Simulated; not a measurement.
SnO₂

```cif
data_structure
_symmetry_space_group_name_H-M 'P 1'
_symmetry_Int_Tables_number 1
_cell_length_a 3.2159
_cell_length_b 4.2639
_cell_length_c 5.3407
_cell_angle_alpha 110.136
_cell_angle_beta 90.000
_cell_angle_gamma 90.000
_cell_volume 68.76
loop_
_atom_site_label
_atom_site_type_symbol
_atom_site_fract_x
_atom_site_fract_y
_atom_site_fract_z
_atom_site_occupancy
Sn1 Sn 0.72749 0.68782 0.27758 1
Sn2 Sn 0.27251 0.31218 0.72242 1
O1 O 0.76050 0.23537 0.44694 1
O2 O 0.23950 0.75770 0.05652 1
O3 O 0.76050 0.24230 0.94348 1
O4 O 0.23950 0.76463 0.55306 1
```

Space group P-1; a point of a scan over the structure, not its minimum; a cell that goes back to a database of computed crystals (as listed there, or changed since), not necessarily the ambient phase; not relaxed (largest force 1.0 eV/Å); computed pressure about −6 GPa in this cell; PAW files of the earlier set (soft_1).

The calculation used an electronic-structure code, DFT LDA+D3(BJ), scalar-relativistic, plane waves, PAW.

What can the converged valence pseudo-density and electron localisation function tell about the bonding?

Answer. Sn–O (2.11 Å): ρ is about 0.59 e/Å³ halfway; the ELF peaks at about 0.80 in the valence shell of O, 0.6 Å from its nucleus, and is about 0.30 at the midpoint (no shared electron pair shows on this line).
Sn–O (2.20 Å): ρ is about 0.49 e/Å³ halfway; the ELF peaks at about 0.85 in the valence shell of O, 0.6 Å from its nucleus, and is about 0.25 at the midpoint: no localised pair shows between them.

Does the calculation make it a metal, or give it a gap?

Answer. It is gapped, with a Kohn–Sham gap of 0.89 eV at the computed k-points, an upper bound to the gap of this method.

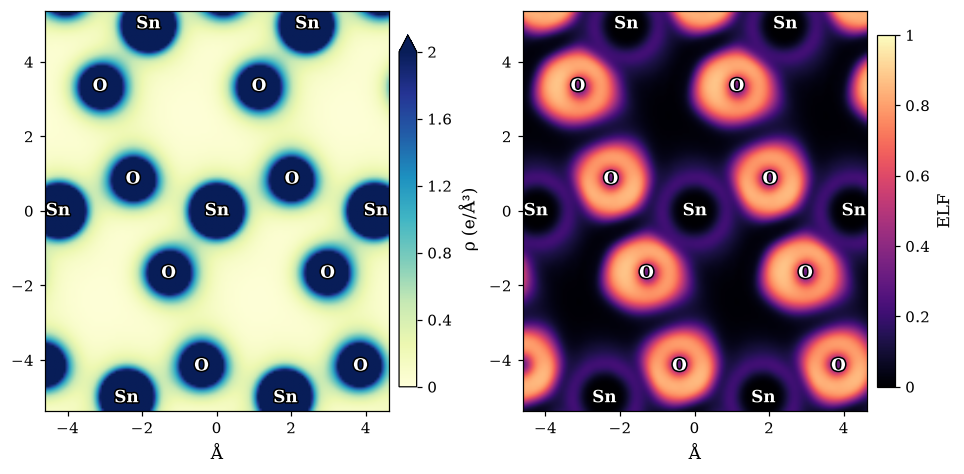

Computed valence pseudo-density and electron localisation function on the (100) plane of the conventional cell, in this order. 

In a PAW calculation such maps are meaningful between the atoms, not at the nuclei.

Timing: the LDA+D3(BJ) single point behind this (6 atoms in its input) took 40 s of wall time on 2 threads of Arm Neoverse N1, with a peak memory of 0.61 GiB. Launch command: `dft run input.yaml --threads 2 --pin off --max-ram 4096MiB --backend cpu --events-out ev --progress --plain --runs-dir out`. The host was shared with other jobs. The program was a development build.
